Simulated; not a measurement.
Read the following structure.

```xyz
6
Lattice="6.7095 0.0000 0.0000 0.0000 6.9692 0.0000 0.0000 0.0000 4.3871" Properties=species:S:1:pos:R:3 pbc="T T T"
Ca    0.0000    0.0000    0.0000
Ca    3.3548    3.4846    2.1936
Br    1.8491    2.2924    0.0000
Br    4.8604    4.6768    0.0000
Br    5.2039    1.1922    2.1936
Br    1.5056    5.7770    2.1936
```

### What does this file describe?

The material is CaBr₂. It belongs to space group Pnnm (No. 58) and has a primitive orthorhombic lattice. It has 6 atoms to the cell (2 Ca, 4 Br). The polyhedra are CaBr6 octahedra; they share corners and edges. Around each Ca lie six Br in an octahedral arrangement at 2.92 to 2.95 Å. The coordination shell of Br holds three Ca at 2.92 to 2.95 Å. The bonds build a three-dimensional framework.

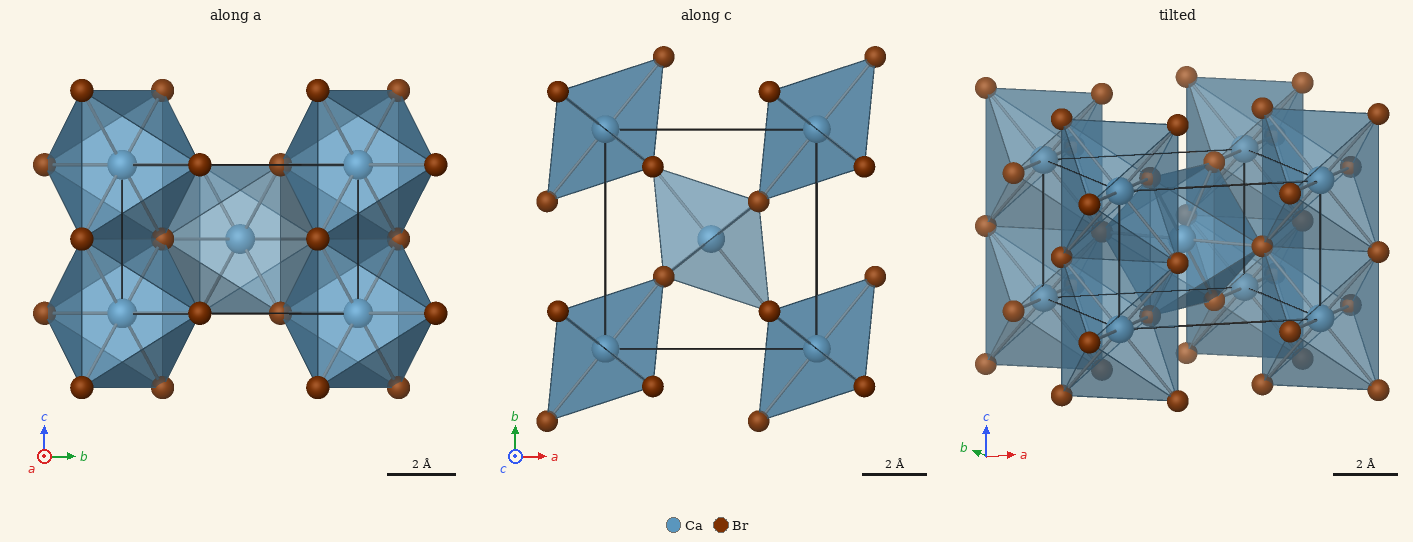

The figure gives a polyhedral picture of the atoms, viewed along the a axis, along the c axis and slightly off an axis. Atoms at the boundary of the conventional unit cell (the box) are drawn once for each face, edge or corner they touch. A few atoms beyond the faces are included. Colours: calcium blue, bromine brown.

Starting structure: a structure based on an entry of the Crystallography Open Database. Earlier steps of the study may have refined or changed the cell and positions. The program was used for an electronic-structure calculation on it.
